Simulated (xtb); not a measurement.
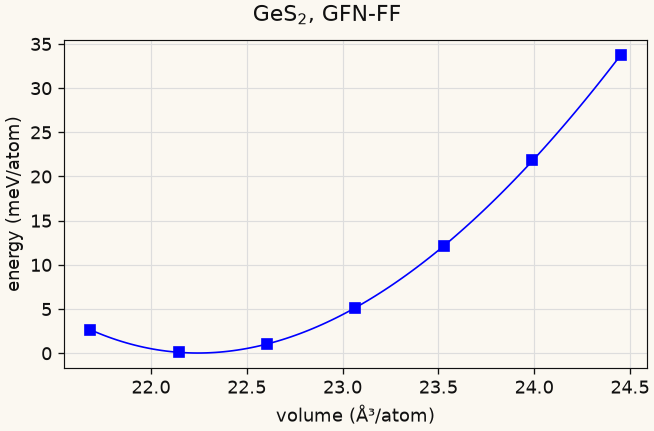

The picture above shows the energy against volume for GeS₂, space group P4_2/nmc (No. 137).

Cell as given: a = 3.487 Å, b = 3.487 Å, c = 11.380 Å, α = 90.00°, β = 90.00°, γ = 90.00°; 6 atoms.

Calculation (xtb 6.7.1): interatomic potential or force field; energies at scaled volumes of the given cell, shape and fractions fixed, counted from the fit's minimum, third-order Birch-Murnaghan fit.

method GFN-FF; potentials GFN FF.

The numbers behind the figure:

| volume (Å³/atom) | energy (meV/atom) |
| --- | --- |
| 21.68 | 2.63 |
| 22.14 | 0.10 |
| 22.61 | 1.02 |
| 23.07 | 5.14 |
| 23.53 | 12.10 |
| 23.99 | 21.82 |
| 24.45 | 33.73 |

Caveats: periodic GFN-FF energy per atom depends on the supercell; shape and atomic fractions are frozen while scaling, which makes layered, chain and framework solids too stiff.

Timing: the xtb run behind this took 0.5 s on one thread of Arm Neoverse N1. Launch command: `xtb POSCAR --gfnff --grad`. The host was shared with other jobs, which can slow a run.
